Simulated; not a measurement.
Run report: GaAs, single-point calculation (part 1 of 2)

The run: single-point calculation of GaAs (32 atoms in the cell). Method and program: DFT, LDA, plane waves, PAW, no spin polarisation.

The structure derives from a Materials Project entry. It belongs to a series of runs on one base structure; here: the perfect crystal in a cell of 32 atoms.

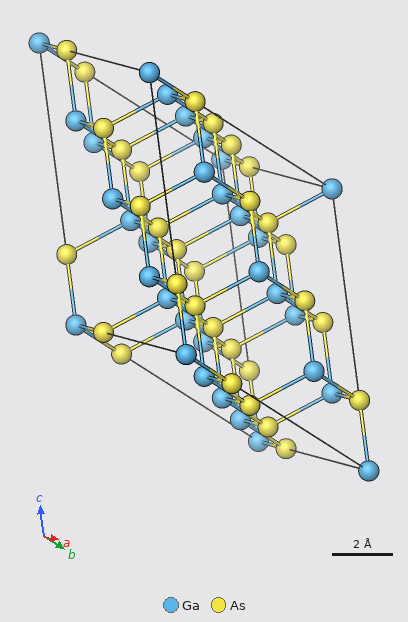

**Figure 1.** The structure as given in the input (ball-and-stick view of the cell of the calculation, seen slightly off an axis). Near neighbours in the crystal (not all of them lie inside the picture): Ga has 4 As at 2.43 Å; As has 4 Ga at 2.43 Å.

### Key numbers

- outcome: converged
- space group (tolerance 0.01 Å): F-43m (216)
- electrons treated: 448
- free energy: −135700.7411 eV
- Fermi energy: 8.482 eV
- gap on the k-point mesh: 0.49 eV
- pressure: −0.03 GPa
- largest force (length of the vector): under 0.001 eV/Å
- hardware: 4 threads of Arm Neoverse V1, 112 GiB of memory available, shared host
- wall time: 48 s (CPU time 2.7 min)
- peak memory: 3.1 GiB

### Remarks

Settings noted for this run: the perfect crystal in a cell of 32 atoms. These settings are looser than, or depart from, a standard set-up, so the numbers are not reference values for this system.

### Input
```yaml
crystal:
  lattice:
    - [-5.6033815714, 5.6033815714, 5.6033815714]
    - [5.6033815714, -5.6033815714, 5.6033815714]
    - [5.6033815714, 5.6033815714, -5.6033815714]
  atoms:
    - { symbol: Ga, position: [0.0, 0.25, 0.75] }
    - { symbol: Ga, position: [0.0, 0.5, 0.5] }
    - { symbol: Ga, position: [0.0, 0.75, 0.25] }
    - { symbol: Ga, position: [0.25, 0.0, 0.75] }
    - { symbol: Ga, position: [0.0, 0.0, 0.0] }
    - { symbol: Ga, position: [0.25, 0.25, 0.5] }
    - { symbol: Ga, position: [0.25, 0.5, 0.25] }
    - { symbol: Ga, position: [0.5, 0.75, 0.75] }
    - { symbol: Ga, position: [0.25, 0.75, 0.0] }
    - { symbol: Ga, position: [0.5, 0.0, 0.5] }
    - { symbol: Ga, position: [0.5, 0.25, 0.25] }
    - { symbol: Ga, position: [0.75, 0.5, 0.75] }
    - { symbol: Ga, position: [0.5, 0.5, 0.0] }
    - { symbol: Ga, position: [0.75, 0.75, 0.5] }
    - { symbol: Ga, position: [0.75, 0.0, 0.25] }
    - { symbol: Ga, position: [0.75, 0.25, 0.0] }
    - { symbol: As, position: [0.75, 0.0, 0.5] }
    - { symbol: As, position: [0.75, 0.25, 0.25] }
    - { symbol: As, position: [0.75, 0.5, 0.0] }
    - { symbol: As, position: [0.0, 0.75, 0.5] }
    - { symbol: As, position: [0.75, 0.75, 0.75] }
    - { symbol: As, position: [0.0, 0.0, 0.25] }
    - { symbol: As, position: [0.0, 0.25, 0.0] }
    - { symbol: As, position: [0.25, 0.5, 0.5] }
    - { symbol: As, position: [0.0, 0.5, 0.75] }
    - { symbol: As, position: [0.25, 0.75, 0.25] }
    - { symbol: As, position: [0.25, 0.0, 0.0] }
    - { symbol: As, position: [0.5, 0.25, 0.5] }
    - { symbol: As, position: [0.25, 0.25, 0.75] }
    - { symbol: As, position: [0.5, 0.5, 0.25] }
    - { symbol: As, position: [0.5, 0.75, 0.0] }
    - { symbol: As, position: [0.5, 0.0, 0.75] }
basis:
  ecutwfc: 420
  xc_grid: 2
kpoints:
  mp_grid: { grid: [3, 3, 3], shift: [0.0, 0.0, 0.0] }
hamiltonian:
  xc: lda
scf:
  occupations: { method: gaussian, width: 0.02 }
output:
  forces: true
  stress: true
  eigenvalues: true
```

Launch command:
```bash
dft run input.yaml --threads 4 --pin off --max-ram 8192MiB --backend cpu --events-out ev --progress --plain --runs-dir out
```

### What the program printed
```
Engine: dft, aarch64-unknown-linux-gnu
Pseudopotentials: kind: paw
Pseudopotential: Ga, paw, valence charge 13, recommended cutoff 420 eV (normal), Ga.paw
Pseudopotential: As, paw, valence charge 15, recommended cutoff 420 eV (normal), As.paw
Functional definition: SPW92
  exchange = slater_x
  correlation = pw_c
Crystal: 32 atoms, lattice volume = 703.737 Å³
Basis set: ecut = 420 eV, 13811 PW (Γ), exchange–correlation on 144×144×144 points (8 copies of the dense FFT grid, shifted against one another)
Bands: 269, of which v1, the nominal top of the filled ones, is band 224 counted from 1 (223 counted from 0)
Symmetry: 384 space group operations
Space group: F-43m (ITA 216), of the structure as read, at distance tolerance 8.9e-5 Å
k-points: 4 of 27 (time reversal used)
Non-local potential: Ga, projectors of the file, l = 0: 2, l = 1: 2, l = 2: 3, l = 3: 1
Non-local potential: As, projectors of the file, l = 0: 2, l = 1: 2, l = 2: 3, l = 3: 1
PAW form: soft (Blöchl's): semilocal exchange-correlation on the pseudo side does not see the compensation charge
PAW frozen core: Ga, regenerated for the run's functional, and the local potential with it (the file was generated under x = pbe(κ = 0.804, μ = 0.2195149727645171), c = pbe(β = 0.06672455060314922))
PAW frozen core: As, regenerated for the run's functional, and the local potential with it (the file was generated under x = pbe(κ = 0.804, μ = 0.2195149727645171), c = pbe(β = 0.06672455060314922))
PAW one-centre angular grid: Ga, 590 points (default); XC on 64 Gauss nodes
PAW one-centre angular grid: As, 590 points (default); XC on 64 Gauss nodes
Initial density: superposition of atomic densities (neutral atoms: chi_scale 0, normalization atom), corrected by the library's trained network
Initial wavefunctions: pseudopotential atomic-orbital guess
Functional: x = slater, c = lda
SCF iter   1: F=—  HF=-135700.796589 eV  |F-HF|=—  |Δ(HF+E_count)|=         —  Δρ=5.28e-3  dr2=1.22e-1  ethr=1.77e-3  ⟨swp⟩=6.0  Hψ=3564  notcnv=0  defer=9
preconditioner: auto → Resta (q_TF=auto, 2.530 Å⁻¹)  ε∞=3.7  [insulator: Δε(μ)=0.459 eV  Ē_g=14.572 eV  σ=0.020 eV  W_gap=1.00  n_scr=200 (ndim 8)  ℏωp=23.8 eV  f_vac=0.083  D(μ)=0.00/eV (n_scr^D=0)  ε∞_Penn≈3.7]
SCF iter   2: F=—  HF=-135700.745149 eV  |F-HF|=—  |Δ(HF+E_count)|=   5.14e-2  Δρ=2.82e-3  dr2=3.12e-2  ethr=2.71e-5  ⟨swp⟩=3.0  Hψ=2159  notcnv=0  defer=157
SCF iter   3: F=—  HF=-135700.741050 eV  |F-HF|=—  |Δ(HF+E_count)|=   4.10e-3  Δρ=6.03e-4  dr2=2.11e-3  ethr=6.97e-6  ⟨swp⟩=2.0  Hψ=1108  notcnv=0  defer=121
automatic band count: iteration 3 solves 260 bands in place of 269: the levels show a gap, and the empty bands left out lie too high to hold charge; the band table lists the bands solved (type scf.n_extra_bands for more)
SCF iter   4: F=—  HF=-135700.741032 eV  |F-HF|=—  |Δ(HF+E_count)|=   1.76e-5  Δρ=1.45e-4  dr2=2.19e-4  ethr=4.71e-7  ⟨swp⟩=2.0  Hψ=1815  notcnv=0  defer=121
SCF iter   5: F=—  HF=-135700.740935 eV  |F-HF|=—  |Δ(HF+E_count)|=   9.74e-5  Δρ=8.08e-5  dr2=3.84e-5  ethr=4.89e-8  ⟨swp⟩=2.0  Hψ=1814  notcnv=0  defer=121
SCF iter   6: F=—  HF=-135700.741115 eV  |F-HF|=—  |Δ(HF+E_count)|=   1.80e-4  Δρ=2.60e-5  dr2=3.98e-6  ethr=8.58e-9  ⟨swp⟩=2.0  Hψ=1495  notcnv=0  defer=121
SCF iter   7: F=—  HF=-135700.741114 eV  |F-HF|=—  |Δ(HF+E_count)|=   9.92e-7  Δρ=7.16e-6  dr2=2.57e-7  ethr=8.87e-10  ⟨swp⟩=2.0  Hψ=1815  notcnv=0  defer=121
SCF iter   8: F=-135700.741113 eV  HF=-135700.741113 eV  |F-HF|=4.71e-9  |Δ(HF+E_count)|=   3.00e-8  Δρ=1.34e-6  dr2=9.95e-9  ethr=2.23e-11  ⟨swp⟩=8.8  Hψ=4419  notcnv=0
SCF 1 converged in 8 iterations: F = -135700.741113 eV  dr2 = 9.95e-9
  greatest PAW one-centre occupation: 0.999 electrons in one spin orbital (limit 2), on the As atom at site 31 (counted from 0), in its partial waves of l = 2
```

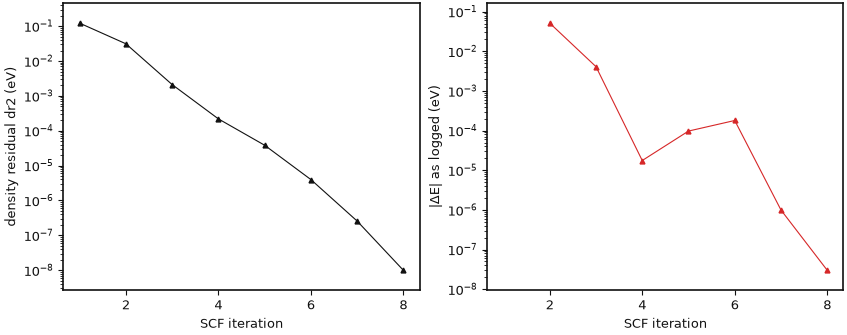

**Figure 2.** Convergence of the self-consistent field: density residual dr2 and size of the energy change against the SCF iteration. The residual falls at every step.

```
SCF converged after 8 iterations
Free energy (F): -135700.741113 eV
Harris-Foulkes:  -135700.741113 eV  (|F-HF|=4.71e-9)
Internal energy: -135700.741113 eV  (E = F + TS)
E sigma→0 (E₀):  -135700.741113 eV
Fermi energy:    8.481557 eV
--- Per-component energies (eV) ---
  E_band       = -5040.657940
  E_kinetic    = 3534.968139
  E_local      = -62203.955885  (includes V_loc(G=0)·N_el)
  E_nonlocal   = -3817.252866
  E_hartree    = 31331.613379
  E_xc         = -2373.136567
  E_vxc        = -2222.498126  (∫ρ·V_xc dr)
  E_paw        = -58666.436696  (= ΣΔE_a)
  E_vpaw       = -2995.149266  (= ΣTr[D̂ρ^β])
  E_aug_tail   = -0.001706  (compensation charges beyond the density's cutoff)
  E_ewald      = -43567.398270
  E_core_change = 60.859359  (= ΣΔE_core)
  E_smearing   = -0.000000  (= −TS)
  E_closure    = 0.000000  (closes the sum)
  Σ components = -135700.741113   (vs F -135700.741113, Δ=0.00e0)
--- Forces (eV/Å), atoms counted from 1 ---
  atom   1  Ga     0.00000000     0.00000000     0.00000000
  atom   2  Ga     0.00000000     0.00000000     0.00000000
  atom   3  Ga     0.00000000     0.00000000    -0.00000000
  atom   4  Ga     0.00000000     0.00000000    -0.00000000
  atom   5  Ga     0.00000000     0.00000000    -0.00000000
  atom   6  Ga     0.00000000     0.00000000     0.00000000
  atom   7  Ga     0.00000000     0.00000000     0.00000000
  atom   8  Ga     0.00000000     0.00000000    -0.00000000
  atom   9  Ga     0.00000000     0.00000000    -0.00000000
  atom  10  Ga     0.00000000     0.00000000    -0.00000000
  atom  11  Ga     0.00000000    -0.00000000    -0.00000000
  atom  12  Ga     0.00000000     0.00000000     0.00000000
  atom  13  Ga     0.00000000     0.00000000    -0.00000000
  atom  14  Ga     0.00000000     0.00000000     0.00000000
  atom  15  Ga     0.00000000     0.00000000     0.00000000
  atom  16  Ga     0.00000000     0.00000000     0.00000000
  atom  17  As     0.00000000     0.00000000     0.00000000
  atom  18  As     0.00000000     0.00000000    -0.00000000
  atom  19  As    -0.00000000    -0.00000000    -0.00000000
  atom  20  As    -0.00000000    -0.00000000    -0.00000000
  atom  21  As     0.00000000    -0.00000000    -0.00000000
  atom  22  As    -0.00000000    -0.00000000     0.00000000
  atom  23  As     0.00000000    -0.00000000     0.00000000
  atom  24  As    -0.00000000    -0.00000000     0.00000000
  atom  25  As     0.00000000    -0.00000000     0.00000000
  atom  26  As    -0.00000000    -0.00000000     0.00000000
  atom  27  As    -0.00000000    -0.00000000     0.00000000
  atom  28  As     0.00000000    -0.00000000     0.00000000
  atom  29  As     0.00000000    -0.00000000     0.00000000
  atom  30  As    -0.00000000     0.00000000     0.00000000
  atom  31  As    -0.00000000     0.00000000    -0.00000000
  atom  32  As    -0.00000000     0.00000000     0.00000000
  max |Σ_I F_I| component: 1.29e-16 eV/Å
--- Stress (GPa, compression-positive) ---
       -0.033247      -0.000000      -0.000000
       -0.000000      -0.033247      -0.000000
       -0.000000      -0.000000      -0.033247
  P = ⅓ Tr σ = -0.0332 GPa (-0.332 kbar)
--- Band table (eV) ---
  k-point 0: bands = ["-27.0894", "-27.0894", "-27.0894", "-27.0885", "-27.0885", "-27.0885", "-27.0880", "-27.0880", "-27.0880", "-27.0880", "-27.0880", "-27.0880", "-27.0880", "-27.0880", "-27.0880", "-27.0880", "-27.0880", "-27.0880", "-27.0877", "-27.0877", "-27.0877", "-27.0877", "-27.0877", "-27.0877", "-27.0877", "-27.0877", "-27.0877", "-27.0877", "-27.0877", "-27.0877", "-27.0874", "-27.0874", "-27.0874", "-27.0874", "-27.0874", "-27.0874", "-27.0874", "-27.0874", "-27.0874", "-27.0874",
      "-27.0874", "-27.0874", "-27.0864", "-27.0864", "-27.0864", "-27.0864", "-27.0864", "-27.0864", "-27.0780", "-27.0780", "-27.0780", "-27.0774", "-27.0774", "-27.0772", "-27.0772", "-27.0772", "-27.0772", "-27.0772", "-27.0772", "-27.0772", "-27.0772", "-27.0772", "-27.0772", "-27.0772", "-27.0772", "-27.0772", "-27.0772", "-27.0772", "-27.0772", "-27.0772", "-27.0772", "-27.0772", "-27.0772", "-27.0772", "-27.0772", "-27.0772", "-27.0772", "-27.0763", "-27.0763", "-27.0763",
      "-6.8327", "-6.8327", "-6.8327", "-6.7956", "-6.7956", "-6.7956", "-6.7956", "-6.7956", "-6.7956", "-6.7956", "-6.7956", "-6.7956", "-6.7956", "-6.7956", "-6.7956", "-6.7107", "-6.7107", "-6.7107", "-6.6855", "-6.6855", "-6.6855", "-6.6855", "-6.6855", "-6.6855", "-6.6855", "-6.6855", "-6.6855", "-6.6855", "-6.6855", "-6.6855", "-6.6832", "-6.6832", "-6.6832", "-6.6832", "-6.6832", "-6.6832", "-6.6832", "-6.6832", "-6.6832", "-6.6832",
      "-6.6832", "-6.6832", "-6.6569", "-6.6569", "-6.6569", "-6.6569", "-6.6569", "-6.6569", "-6.6547", "-6.6547", "-6.6547", "-6.6282", "-6.6282", "-6.6282", "-6.6282", "-6.6282", "-6.6282", "-6.6282", "-6.6282", "-6.6282", "-6.6282", "-6.6282", "-6.6282", "-6.6259", "-6.6259", "-6.6259", "-6.6259", "-6.6259", "-6.6259", "-6.6259", "-6.6259", "-6.6259", "-6.6259", "-6.6259", "-6.6259", "-6.6259", "-6.6259", "-6.6127", "-6.6127", "-6.6127",
      "-4.7398", "-3.0351", "-3.0351", "-3.0351", "-3.0351", "-3.0351", "-3.0351", "-3.0351", "-3.0351", "-3.0351", "-3.0351", "-3.0351", "-3.0351", "-2.1297", "-2.1297", "-2.1297", "1.2404", "1.2404", "1.2404", "2.4539", "2.4539", "2.4539", "2.4539", "2.4539", "2.4539", "2.4539", "2.4539", "2.4539", "2.4539", "2.4539", "2.4539", "4.7298", "4.7298", "4.7298", "4.7298", "4.7298", "4.7298", "4.7298", "4.7298", "4.7298",
      "4.7298", "4.7298", "4.7298", "5.4592", "5.4592", "5.4592", "5.4592", "5.4592", "5.4592", "6.9695", "6.9695", "6.9695", "6.9695", "6.9695", "6.9695", "6.9695", "6.9695", "6.9695", "6.9695", "6.9695", "6.9695", "8.2381", "8.2381", "8.2381", "8.7241", "9.5405", "9.5405", "9.5405", "9.7826", "9.7826", "9.7826", "10.9222", "10.9222", "10.9222", "10.9222", "10.9222", "10.9222", "10.9222", "10.9222", "10.9222",
      "10.9222", "10.9222", "10.9222", "11.9333", "11.9333", "11.9333", "13.8378", "13.8378", "13.8378", "13.8378", "13.8378", "13.8378", "13.8378", "13.8378", "13.8378", "13.8378", "13.8378", "13.8378", "13.9055", "13.9055"]
```
